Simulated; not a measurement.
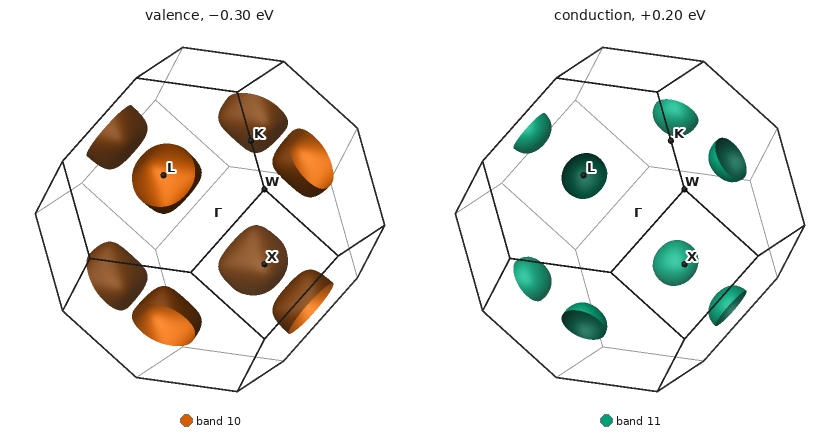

TlCl (Fm-3m): constant-energy surfaces at both band edges (energies from each edge).

The calculation used DFT PBE, scalar-relativistic, plane waves, PAW; levels and slopes on a dense k mesh at the converged density. No spin polarisation. The levels come from a k mesh of 32×32×32 points. The geometry was not relaxed. The cell comes from a database of computed structures, not from a measurement.

Masses come from a second pass at points close to the extrema; at the energies drawn a band may no longer be parabolic.

What kind of gap has this crystal, and what size does the calculation give?

Answer. The gap is direct, 2.42 eV at this level of theory, which underestimates gaps and can reorder valleys that lie close.

Give the valleys and their effective masses.

Answer. Valence band (extrema up to 0.30 eV from the edge): four equivalent maxima at L, principal masses 0.45, 0.48 and 0.48 mₑ. Band 10 forms the valence edge.
Conduction band (extrema up to 0.20 eV from the edge): four equivalent minima at L, principal masses 0.29, 0.39 and 0.39 mₑ. Band 11 forms the conduction edge.

Spin-orbit coupling, left out here, can change the gap, its kind, the place of the band edges and the masses, since the compound holds Tl.

The run (self-consistency and the dense mesh) took 38 s on 1 thread of Arm Neoverse V1, with other jobs on the host, peak memory 0.69 GiB.
